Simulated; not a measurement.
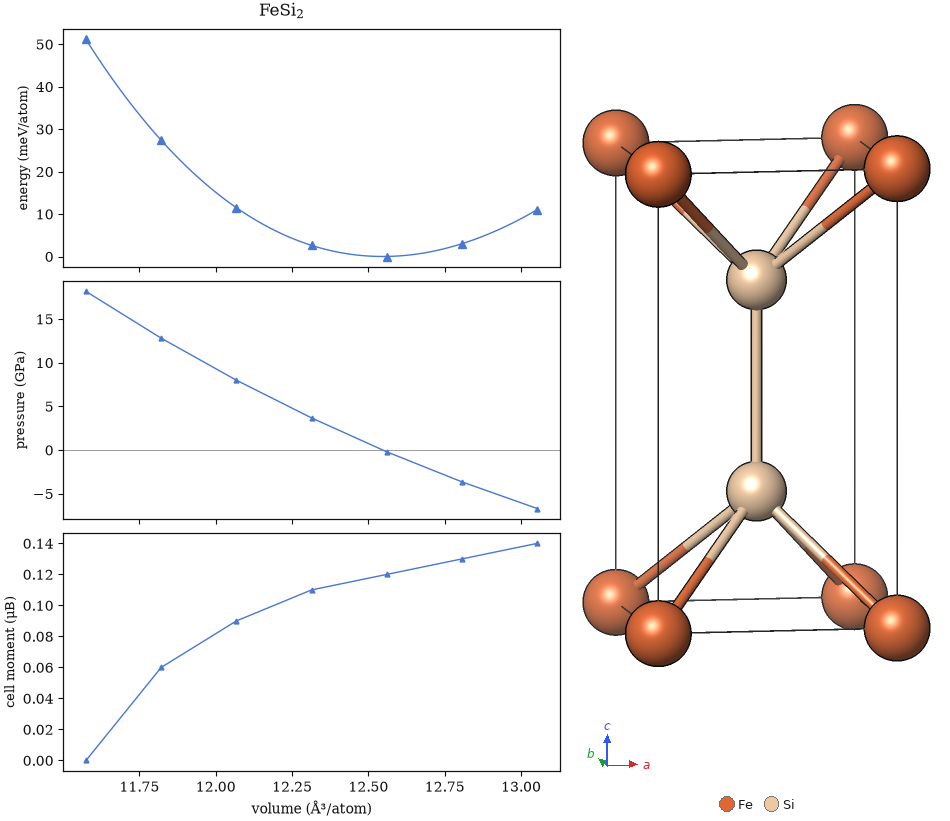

Plotted: energy, pressure and cell moment against volume for FeSi₂, space group P4/mmm (No. 123). The conventional cell is drawn beside the plot.

Starting cell:
```yaml
crystal:
  lattice:
    - [2.68400, 0.00000, 0.00000]
    - [0.00000, 2.68400, 0.00000]
    - [0.00000, 0.00000, 5.12800]
  atoms:
    - { symbol: Fe, position: [0.00000, 0.00000, 0.00000] }
    - { symbol: Si, position: [0.50000, 0.50000, 0.73000] }
    - { symbol: Si, position: [0.50000, 0.50000, 0.27000] }
```

How it was computed, with an electronic-structure code: all-electron LAPW DFT, collinear spins; energies at scaled volumes of the given cell, shape and fractions fixed, counted from the fit's minimum, third-order Birch-Murnaghan fit. Level: PBE, collinear spin.

- k mesh: 10×10×5
- occupations: Fermi–Dirac
- smearing width: 0.05 eV
- potentials: all electron LAPW, scalar relativistic
- program settings: basis error eV/atom 0.001

> Give the fitted equation-of-state parameters.

A third-order Birch–Murnaghan fit gives V0 = 12.55 Å³/atom, B0 = 187 GPa and B′ = 4.7.

> Read off the course of the pressure.

It falls from 18.16 GPa at volume 11.57 Å³/atom to −6.69 GPa at 13.05 Å³/atom, and changes sign near 12.55 Å³/atom.

> Read off the course of the cell moment.

It rises from 0.00 μB at volume 11.57 Å³/atom to 0.14 μB at 13.05 Å³/atom.

Caveats: the program warns: seeded moment not kept; the atomic fractions, and in a volume scan the shape, are frozen while scaling, which makes layered, chain and framework solids too stiff.

Cost: a run of the PBE equation of state behind this (3 atoms in its input) needed 2.1 min on 4 threads of AMD EPYC 7R13 (Zen 3). The host was shared, and the program was a development build.
